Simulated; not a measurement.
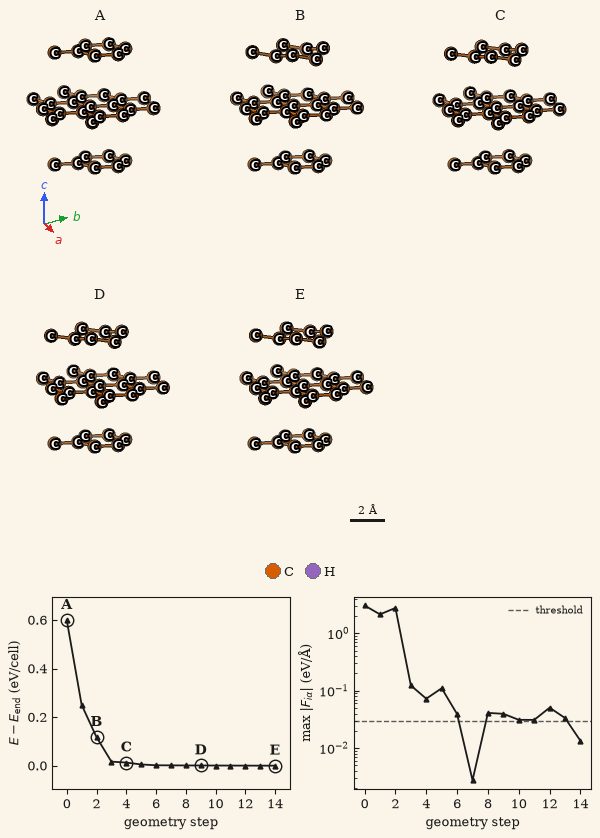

Frames of a constrained relaxation of a slab of composition HC8 (cut from the Fmmm phase), marked on the history of the run. A ball-and-stick model of the atoms within 4.2 Å of the atom that moves most (axes of the 3 × 3 repeat of the cell, outlined in the plane, without the vacuum), seen slightly off an axis.

Case: H put at a top C site. The slab is the (0 0 1) face of C with H on it. 4 atoms are held fixed.

These are results of an electronic-structure code, DFT PBE+D3(BJ), scalar-relativistic, plane waves, PAW, not measurements. Settings: plane-wave cutoff 420 eV; k-point mesh 12 × 12 × 1; occupations gaussian; smearing width 0.1 eV; no spin polarisation; dipole correction; atoms relaxed in a fixed cell; force threshold 0.03 eV/Å; at most 70 steps.

**Describe the path.**

The largest moves, 0.79 Å, are those of C atoms. Largest moves by element: C 0.79 Å, H 0.17 Å. The cell stays as it was. Some distances before and after: C–C 1.423 → 1.448 Å. Among the angles between lasting bonds that change: C–C–C 120.0° → 116.7°. After 14 geometry steps the energy has fallen by 0.600 eV per cell of the calculation. The largest force component goes from 3.1 to 0.013 eV/Å. The forces were under the threshold at step 7 (counted from 0), but the run went on from there. From step 0 to 2: a C atom moves most (0.33 Å), energy −0.482 eV per cell of the calculation. From step 2 to 4: C atoms move most (0.19 Å), energy −0.105 eV per cell of the calculation. From step 4 to 9: C atoms move most (0.21 Å), energy −11.9 meV per cell of the calculation. From step 9 to 14: C and H atoms move most (0.29 Å), energy −0.8 meV per cell of the calculation.

```json
{"step": "0", "E − E(0), meV/atom": "0.00", "largest force component, eV/Å": "3.0529"}
{"step": "1", "E − E(0), meV/atom": "-38.80", "largest force component, eV/Å": "2.1373"}
{"step": "2", "E − E(0), meV/atom": "-53.57", "largest force component, eV/Å": "2.7701"}
{"step": "3", "E − E(0), meV/atom": "-64.79", "largest force component, eV/Å": "0.1233"}
{"step": "4", "E − E(0), meV/atom": "-65.22", "largest force component, eV/Å": "0.0726"}
{"step": "5", "E − E(0), meV/atom": "-66.08", "largest force component, eV/Å": "0.1104"}
{"step": "6", "E − E(0), meV/atom": "-66.46", "largest force component, eV/Å": "0.0392"}
{"step": "7", "E − E(0), meV/atom": "-66.49", "largest force component, eV/Å": "0.0028"}
{"step": "8", "E − E(0), meV/atom": "-66.54", "largest force component, eV/Å": "0.0411"}
{"step": "9", "E − E(0), meV/atom": "-66.55", "largest force component, eV/Å": "0.0396"}
{"step": "10", "E − E(0), meV/atom": "-66.57", "largest force component, eV/Å": "0.0311"}
{"step": "11", "E − E(0), meV/atom": "-66.59", "largest force component, eV/Å": "0.0310"}
{"step": "12", "E − E(0), meV/atom": "-66.62", "largest force component, eV/Å": "0.0507"}
{"step": "13", "E − E(0), meV/atom": "-66.63", "largest force component, eV/Å": "0.0334"}
{"step": "14", "E − E(0), meV/atom": "-66.64", "largest force component, eV/Å": "0.0134"}
```

Limits of the set-up: the periodic images lie only 2.5 Å apart, so the values are limited by the cell's size.

The PBE+D3(BJ) relaxation behind this (9 atoms in its input) took 6 min of wall time on 2 threads of Intel Xeon at 2.5 GHz (Skylake/Cascade Lake), with a peak memory of 0.5 GiB. Launch command: `dft run input.yaml --threads 2 --pin off --max-ram 5120MiB --backend cpu --events-out ev --progress --plain --runs-dir out`. The host was shared with other jobs. The program was a development build.
